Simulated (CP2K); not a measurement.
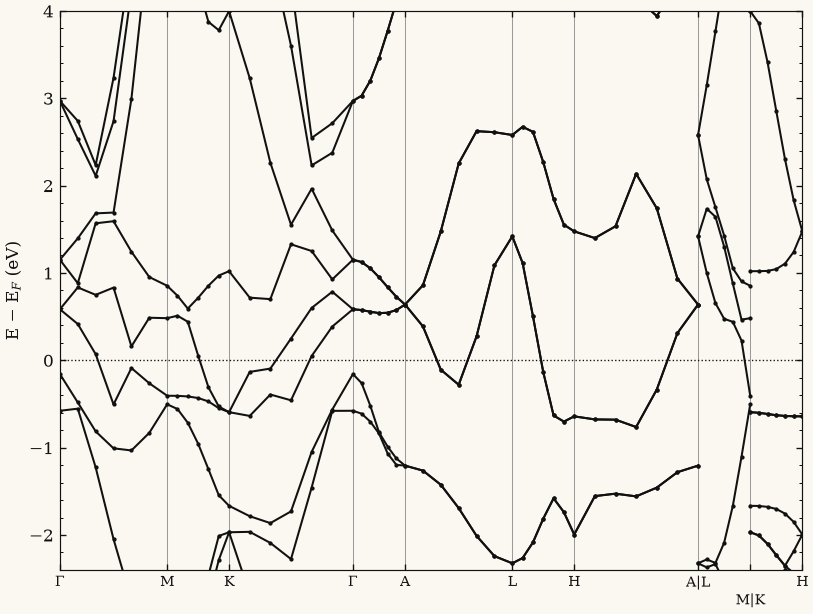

Band structure. Energies are counted from the Fermi level. The path has few k points, so lines between them are rough.

> Which Bravais lattice do the labels of the path belong to?

A hexagonal (primitive) lattice: the path Γ–M–K–Γ–A–L–H–A|L–M|K–H runs through the special points of its Brillouin zone.

System: hcp Ta, space group P6_3/mmc, 2 atoms in the cell.

Space group P6_3/mmc (No. 194). a = 2.900 Å, b = 2.900 Å, c = 5.166 Å, α = 90.00°, β = 90.00°, γ = 120.00°
| atom | site | symmetry | x | y | z |
| --- | --- | --- | --- | --- | --- |
| Ta | 2c | -6m2 | 0.3333 | 0.6667 | 0.2500 |

Computed with CP2K: PBEsol, POTENTIAL_UZH Ta GTH-PBE-q13; TZVP-MOLOPT-PBE-GTH basis, no spin polarisation, no spin-orbit coupling, 11×11×5 k mesh, Fermi-Dirac smearing of 0.026 eV.

> Metal, semiconductor or insulator?

A metal: bands cross the Fermi level along this path.

> Which levels at Γ lie nearest to the Fermi level?

At Γ the nearest levels lie 0.16 eV below and 0.58 eV above the Fermi level.

The potentials were made for another functional. The basis of atomic orbitals isn't converged, which shifts gaps and empty levels. Spin-orbit coupling is left out, which matters for Ta. The k mesh is thin for a metal, so its Fermi level is uncertain. The cell is at −7 GPa in this functional and basis. This isn't the form of Ta at room conditions, which is bcc. Bands are joined in order of energy, so crossings between the computed points show as kinks or gaps.

Time and hardware: the PBEsol band structure behind this (2 atoms in its input) took 2.4 min (wall time) on one thread of Arm Neoverse N1. Command: `OMP_NUM_THREADS=1 cp2k.psmp -i ta_bands.inp -o ta_bands.out`. The host was shared with other jobs.
